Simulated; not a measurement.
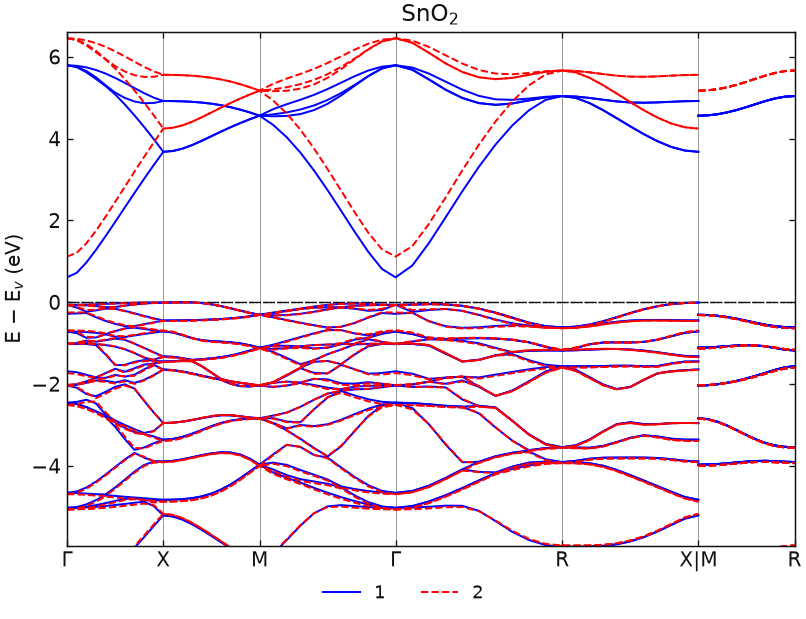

Band structures of SnO2, space group Pa-3 (No. 205), 12 atoms in the cell (cubic a = 5.175 Å), by two methods on the same cell. Each is counted from its own valence-band top.

> Which curve is which? The methods: r2SCAN, revPBE.

1 is revPBE; 2 is r2SCAN. revPBE gives a gap of 0.61 eV along the path and r2SCAN gives a gap of 1.12 eV along the path.

Settings. revPBE: built-in PAW, no spin polarisation, no spin-orbit coupling, 5×5×5 k mesh, 420 eV cutoff, Fermi-Dirac smearing of 0.05 eV. r2SCAN: built-in PAW, no spin polarisation, no spin-orbit coupling, 4×4×4 k mesh, 500 eV cutoff, Fermi-Dirac smearing of 0.05 eV.

Bands are joined in order of energy. The cell is at −9 GPa in r2SCAN and 2 GPa in revPBE. The PAW data sets were made with another functional. LDA, GGA and most meta-GGA functionals understate gaps. The usual form of SnO2 is rutile.

Wall times with 12 atoms in the input: revPBE band structure, 8.9 s on 4 threads of Arm Neoverse V2; r2SCAN band structure, 29 s on 4 threads of Arm Neoverse V1. The times give a sense of scale, and aren't a controlled comparison. The hosts were shared with other jobs. The program was a development build.
